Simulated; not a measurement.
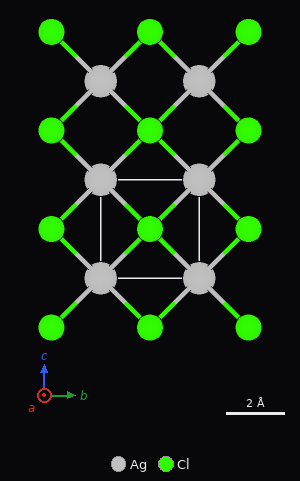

Crystalline AgCl (Pm-3m): the cell is strained along y alone, with the atoms kept at their fractional coordinates. x, y and z are the Cartesian axes of the input. The picture shows the reference cell. The picture is a ball-and-stick view of the cell of the calculation, repeated 2 × 1 × 2 with one cell outlined, seen along the a axis.

These are results of DFT LDA, scalar-relativistic, plane waves, PAW, not measurements. Set-up: plane-wave cutoff 420 eV; k-point mesh 10 × 10 × 10; occupations gaussian; smearing width 0.03 eV; no spin polarisation. Energies (free energies at the smearing named) are counted from the cell as listed in its source, which wasn't relaxed.

```
CELL_PARAMETERS angstrom
3.43397 0.00000 0.00000
0.00000 3.43397 0.00000
0.00000 0.00000 3.43397
ATOMIC_POSITIONS crystal
Ag 0.00000 0.00000 0.00000
Cl 0.50000 0.50000 0.50000
```

What energies does the calculation give (the strain: −0.040, −0.030, −0.020, −0.010, 0.000, 0.010, 0.020, 0.030, 0.035, 0.040)?

Answer.
| strain | energy change (meV/atom) |
| --- | --- |
| −0.040 | −31.2 |
| −0.030 | −24.9 |
| −0.020 | −17.5 |
| −0.010 | −9.2 |
| 0.000 | 0.0 |
| 0.010 | 10.0 |
| 0.020 | 20.7 |
| 0.030 | 32.1 |
| 0.035 | 38.1 |
| 0.040 | 44.2 |

Of the computed points the lowest is at the strain −0.04, −31.2 meV/atom. The energy is still falling at the end of the range, so the minimum along this coordinate lies there or beyond. The end points stand at −31.2 meV/atom (−0.04) and 44.2 meV/atom (0.04). The unrelaxed reference is under a pressure of −7.6 GPa, which tilts the curve. The distortion takes the space group from Pm-3m to P4/mmm. At the strain −0.04 the cell of the drawing goes b 3.434 → 3.297 Å.

Timing: 10 of the runs behind this (LDA single point; inputs of 2 atoms) took 1.2 to 2.9 s of wall time each (median 2.4 s), on one thread (processor not recorded). Launch command: `dft run input.yaml --threads 1 --pin off --max-ram 1228MiB --backend cpu --events-out ev --progress --plain --runs-dir out`. The program was a development build.
